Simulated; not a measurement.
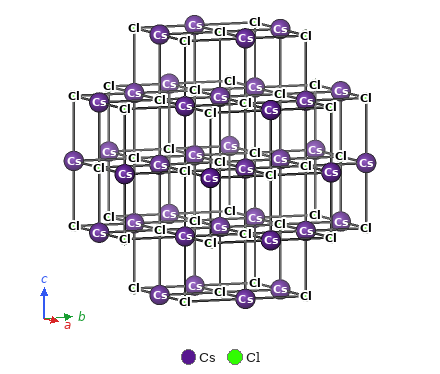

CsCl (space group Fm-3m, No. 225): the geometry relaxed with DFT, PBE, plane waves, PAW.

Bonds are taken as Cl–Cs below 4 Å; no other contact counts. Simplification: prune 0- and 1-connected atoms, fold 2-connected ones into links.

**What kind of net remains, and which atoms are its nodes?**

A uninodal 6-connected, three-periodic net: Cs and Cl are 6-connected nodes.

**Which named net is it?**

It is the pcu net, known from NaCl, ReO3 and the B-X framework of perovskite.

**Is the net interpenetrated?**

It is a single net, without interpenetration.

**Give the first four terms of the coordination sequence (nodes one, two, three … edges away).**

Cs and Cl: 6, 18, 38, 66.

**Give the point symbol of each node (shortest cycle at each angle).**

Cs and Cl: 4¹²·6³.

The simplified net, drawn on the atoms' positions. Nodes are coloured by element. Edges to nodes outside the piece are drawn as stubs.

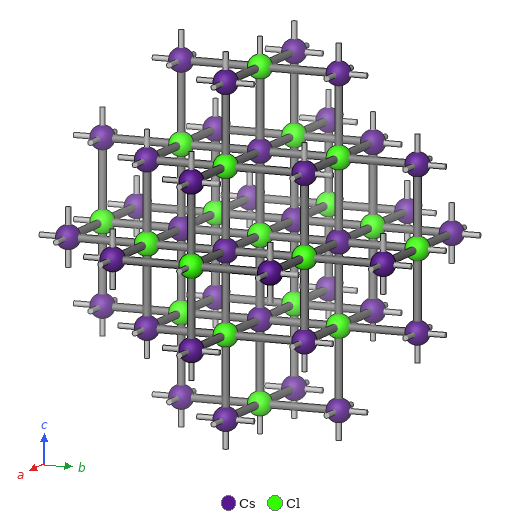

Cost: the PBE relaxation behind this (2 atoms in its input) took 2.6 s of wall time on 2 threads of Arm Neoverse V1, with a peak memory of 0.34 GiB. The host was shared, so the time is rough. The program was a development build.
